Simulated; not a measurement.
System: Ta (slab).

The calculation's input:

```
crystal:
  lattice:
    - [5.9136804077, 0.0, 0.0]
    - [-2.9568402038, 5.1213974629, 0.0]
    - [0.0, 0.0, 24.5445998336]
  atoms:
    - { symbol: Ta, position: [0.3333333333, 0.1666666667, 0.3259372755] }
    - { symbol: Ta, position: [0.3333333333, 0.6666666667, 0.3259372755] }
    - { symbol: Ta, position: [0.8333333333, 0.1666666667, 0.3259372755] }
    - { symbol: Ta, position: [0.8333333333, 0.6666666667, 0.3259372755] }
    - { symbol: Ta, position: [0.5834663939, 0.4162066695, 0.4226623892] }
    - { symbol: Ta, position: [0.5831047414, 0.9172604299, 0.42281199] }
    - { symbol: Ta, position: [0.0847678194, 0.4172378972, 0.4227788657] }
    - { symbol: Ta, position: [0.0817854266, 0.9163687301, 0.4228082099] }
    - { symbol: Ta, position: [0.0831302453, 0.6665856447, 0.5191579609] }
    - { symbol: Ta, position: [0.0828063748, 0.1667103068, 0.5193212979] }
    - { symbol: Ta, position: [0.5834788981, 0.6667859634, 0.5236283226] }
    - { symbol: Ta, position: [0.5833196415, 0.1669652045, 0.518929172] }
basis:
  ecutwfc: 420
kpoints:
  mp_grid: { grid: [4, 4, 1] }
hamiltonian:
  xc: pbe
  dispersion: d3bj
scf:
  occupations: { method: gaussian, width: 0.1 }
output:
  forces: true
  eigenvalues: true
  write_density: true
  volumetric_format: npy
efield:
  axis: 3
  dipole_correction: true
  ramp_width: 0.04
```

Command:

```sh
dft run input.yaml --threads 4 --pin off --max-ram 10240MiB --backend cpu --events-out ev --progress --plain --runs-dir out
```

Not relaxed (largest force component 1.0 eV/Å).

The calculation used DFT PBE+D3(BJ), scalar-relativistic, plane waves, PAW.

Question: What can the converged valence pseudo-density tell about the bonding?

Answer: Ta–Ta (2.78 Å): ρ is about 0.36 e/Å³ halfway.
Ta–Ta (2.88 Å): the density is about 0.32 e/Å³ at the midpoint.
Ta–Ta (2.96 Å): ρ at the midpoint is about 0.27 e/Å³.

Question: Metal or insulator at this level of theory?

Answer: It has no gap at the Fermi level at this level of theory.

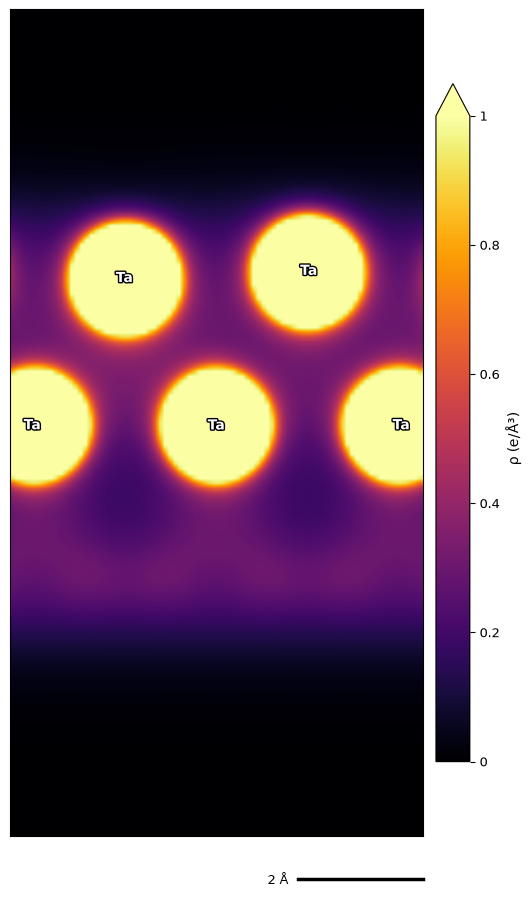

Computed valence pseudo-density on the (100) plane of the calculation cell, a cut from vacuum to vacuum. 

Run time: the PBE+D3(BJ) single point behind this (12 atoms in its input) needed 30 s (wall time) on 4 threads of Intel Xeon at 2.5 GHz (Skylake/Cascade Lake), with a peak memory of 1.7 GiB. The host was shared, so the time is rough. The program was a development build.
